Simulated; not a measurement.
Input

```
crystal:
  lattice:
    - [1.5873796668, 0.9164740779, 7.4140041601]
    - [-1.5873796668, 0.9164740779, 7.4140041601]
    - [0.0, -1.8329481559, 7.4140041601]
  atoms:
    - { symbol: Mo, position: [0.9997777586, 0.9997777586, 0.9997777586] }
    - { symbol: S, position: [0.4031330892, 0.4031330892, 0.4031330892] }
    - { symbol: S, position: [0.2630901522, 0.2630901522, 0.2630901522] }
basis:
  ecutwfc: 420
kpoints:
  mp_grid: { grid: [12, 12, 12] }
hamiltonian:
  xc: pbe
scf:
  occupations: { method: gaussian, width: 0.02 }
output:
  forces: true
  stress: true
  eigenvalues: true
  write_density: true
  write_potential: true
  elf: true
  volumetric_format: npy
relax:
  adjacent_minimum: "off"
  f_tol: 0.008
  max_steps: 50
  cell: { stress_tol: 0.08, p_target: 1.0 }
```

Launched as:

```sh
dft run input.yaml --threads 1 --pin off --max-ram 2560MiB --backend cpu --events-out ev --progress --plain --runs-dir out
```

Below, planes, directions and counts refer to the conventional cell (a = 3.18 Å, b = 3.18 Å, c = 19.47 Å, α = 90.00°, β = 90.00°, γ = 120.00°).

The fields are those of the run's last geometry, not of the input's.

Space group R3m; a cell that goes back to a database of computed crystals (as listed there, or changed since), not necessarily the ambient phase; computed without spin polarisation.

Method: DFT PBE, scalar-relativistic, plane waves, PAW.

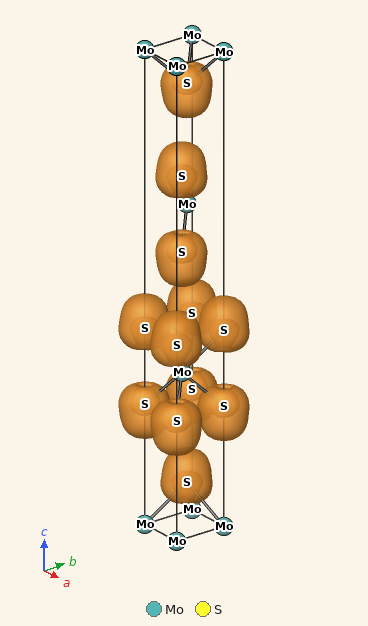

MoS₂. Isosurface of the electron localisation function at 0.75 (orange), seen slightly off an axis. Core shells and regions of very low density are left out. Sticks mark near contacts.

In a PAW calculation such maps are meaningful between the atoms, not at the nuclei.

Q: Where are the electrons localised?

A: The ELF exceeds this value in six regions wrapped around S (the valence shell of each), counted in one cell of 9 atoms. Regions shared between cells count once.

Values along some short contacts:
Mo–S (2.41 Å): the ELF peaks at about 0.85 in the valence shell of S, 0.8 Å from its nucleus, and is about 0.45 at the midpoint.

Q: Metal or insulator at this level of theory?

A: It is gapped, with a Kohn–Sham gap of 1.2 eV at the computed k-points (the band edges may lie off the mesh, which would make the gap smaller).

Time and hardware: the run behind this (3 atoms in its input) took 3.2 min of wall time on one thread of Arm Neoverse V1, with a peak memory of 0.52 GiB. The host was shared, so the time is rough. The program was a development build.
